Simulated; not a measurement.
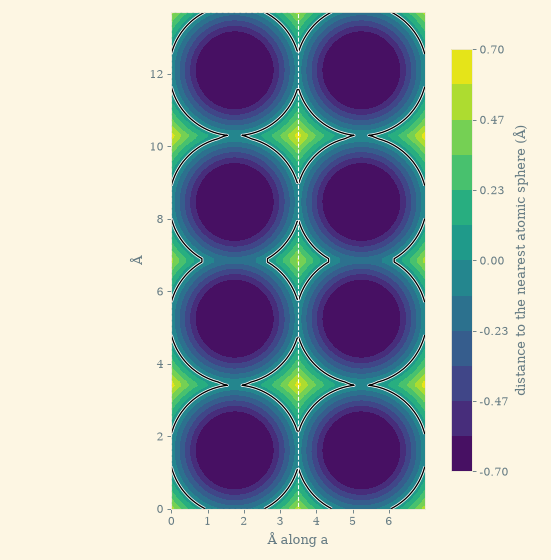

Map of the distance to the nearest atomic sphere in Te2Mo in space group P6_3/mmc, computed on the section y = 0.000 (parallel to a and c; the dashed line is one cell). The black line marks the spheres' surfaces; positive values are empty space; unlabelled circles belong to atoms above or below the section.

The atoms' radii are Shannon crystal radii (six-coordinate where tabulated): Te 2.07 Å, Mo 0.79 Å.

Origin of the cell: the geometry relaxed with DFT PBE+D3(BJ), scalar-relativistic, plane waves, PAW.

```cif
data_structure
_symmetry_space_group_name_H-M 'P6_3/mmc'
_symmetry_Int_Tables_number 194
_cell_length_a 3.4967
_cell_length_b 3.4967
_cell_length_c 13.7054
_cell_angle_alpha 90.000
_cell_angle_beta 90.000
_cell_angle_gamma 120.000
_cell_volume 145.12
loop_
_atom_site_label
_atom_site_type_symbol
_atom_site_symmetry_multiplicity
_atom_site_Wyckoff_symbol
_atom_site_fract_x
_atom_site_fract_y
_atom_site_fract_z
_atom_site_occupancy
Te1 Te 4 f 0.33333 0.66667 0.61740 1
Mo1 Mo 2 c 0.33333 0.66667 0.25000 1
```

> Where is the largest hole in this section, and how large is it?

At 0.000, 0.000, 0.750 (fractional), where the distance reaches 0.65 Å; it is enclosed by 6 Te in a trigonal prismatic arrangement. It is the largest hole of the crystal.

> How much of the crystal lies outside the spheres?

About 8 % of the cell's volume, and 17 % of this section's area.

> What can pass through?

The largest sphere that fits anywhere has a diameter of 1.29 Å; the largest that can travel through the crystal, about 0.2 Å.

Timing: a run of the PBE+D3(BJ) cell relaxation behind this (12 atoms in its input) took 20 min of wall time on 2 threads of AMD EPYC 7R43 (Zen 3), with a peak memory of 1.4 GiB. Command: `dft run input.yaml --threads 2 --pin off --max-ram 5120MiB --backend cpu --events-out ev --progress --plain --runs-dir out`. The host was shared, so the time is rough. The program was a development build.
